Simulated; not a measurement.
Read the following structure.

```xyz
4
Lattice="2.5122 0.0000 0.0000 -1.2561 2.1756 0.0000 0.0000 0.0000 8.3432" Properties=species:S:1:pos:R:3 pbc="T T T"
B     0.0000    1.4504    6.2574
B     1.2561    0.7252    2.0858
N     0.0000    1.4504    2.0858
N     1.2561    0.7252    6.2574
```

Interpret the file: composition, symmetry and coordination.

Answer. The solid is BN. The space group is P6_3/mmc (No. 194); the lattice is primitive hexagonal. With Z = 2, the cell contains 2 B, 2 N. The polyhedra are BN3 triangles; they share corners. Each B has three N in a trigonal planar arrangement at 1.45 Å. Each N has three B in a trigonal planar arrangement at 1.45 Å. The contacts within bonding distance build BN layers parallel to (001).

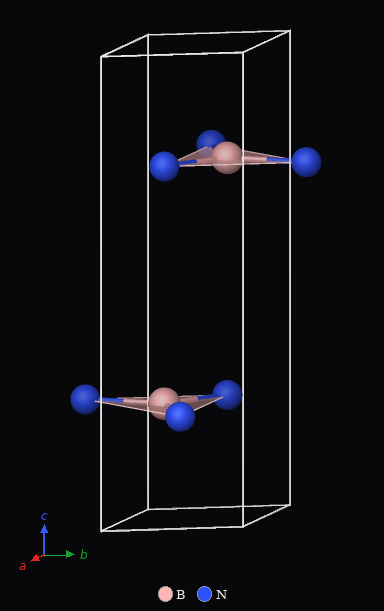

Shown here is a polyhedral view of the crystal, taken slightly off an axis. Thin lines show the conventional unit cell, with boundary atoms drawn in all their periodic places. Some neighbours outside the box are added. Colours: boron pink, nitrogen blue.

The model was built from a structure listed in the Materials Project. Earlier steps of the study may have refined or changed the cell and positions. It was run through an electronic-structure code as a DFT input.

Time and hardware: a run of the PBE single point behind this (48 atoms in its input) took 2.5 s on 4 threads of Intel Xeon 6975P-C (Granite Rapids), with a peak memory of 1.8 GiB. The command was `dft run input.yaml --threads 4 --pin off --max-ram 6144MiB --backend cpu --events-out ev --progress --plain --runs-dir out`. The host was shared with other jobs. The program was a development build.
